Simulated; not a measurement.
**CaRhO₃: density, localisation and related maps**

```xyz
5
Lattice="3.9542 0.0000 0.0000 0.0000 3.9542 0.0000 0.0000 0.0000 3.9542" Properties=species:S:1:pos:R:3 pbc="T T T"
Ca    0.0000    0.0000    0.0000
Rh    1.9771    1.9771    1.9771
O     1.9771    1.9771    0.0000
O     1.9771    0.0000    1.9771
O     0.0000    1.9771    1.9771
```

Space group Pm-3m; a structure from a database of computed crystals, not necessarily the ambient phase; computed pressure about −9 GPa in this cell; computed without spin polarisation.

The calculation used DFT r2SCAN, scalar-relativistic, plane waves, PAW.

In a PAW calculation such maps are meaningful between the atoms, not at the nuclei.

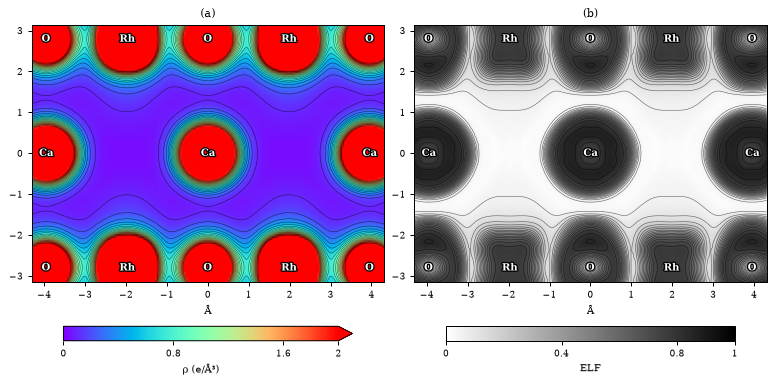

Figure 1. (a) valence electron density; (b) electron localisation function on the (011̄) plane of the conventional cell.

**What do the fields say about this system?**

The plane passes through Ca, Rh and O nuclei. Rh–O (1.98 Å): ρ is about 0.79 e/Å³ halfway; the ELF peaks at about 0.80 in the valence shell of O, 0.6 Å from its nucleus, and is about 0.15 at the midpoint. Ca–O (2.80 Å): the density is about 0.1 e/Å³ at the midpoint; the ELF is about 0.05 at the midpoint (no shared electron pair shows on this line). Between the atoms the lowest density in this plane is 0.03 e/Å³. The features right at Ca and Rh lie inside the PAW spheres, where the map follows smoothed inner orbitals and isn't to be read closely.

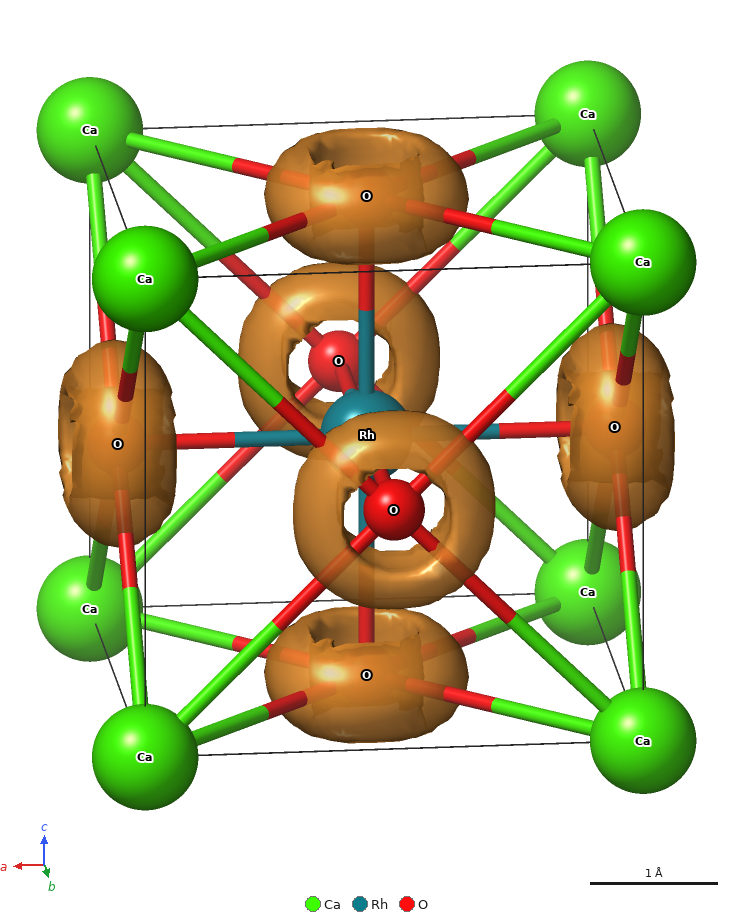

Figure 2. Isosurface of the ELF at 0.8 (orange), seen at an oblique angle. Only the valence region is drawn (cores and ρ < 0.01 e/Å³ removed). Sticks mark near contacts.

**Identify the bonds, lone pairs and shells in this picture.**

The surface consists of three regions wrapped around O (the valence shell of each), counted in one cell of 5 atoms. Regions shared between cells count once.

**Metal or insulator at this level of theory?**

It has no gap at the Fermi level in this calculation; for some compounds with open d or f shells that is a failure of the functional, or of the magnetic order tried, and not a property.

Timing: the r2SCAN single point behind this (5 atoms in its input) took 17 s on one thread of Arm Neoverse V1, with a peak memory of 0.49 GiB. Command: `dft run input.yaml --threads 1 --pin off --max-ram 2560MiB --backend cpu --events-out ev --progress --plain --runs-dir out`. The host was shared with other jobs. The program was a development build.
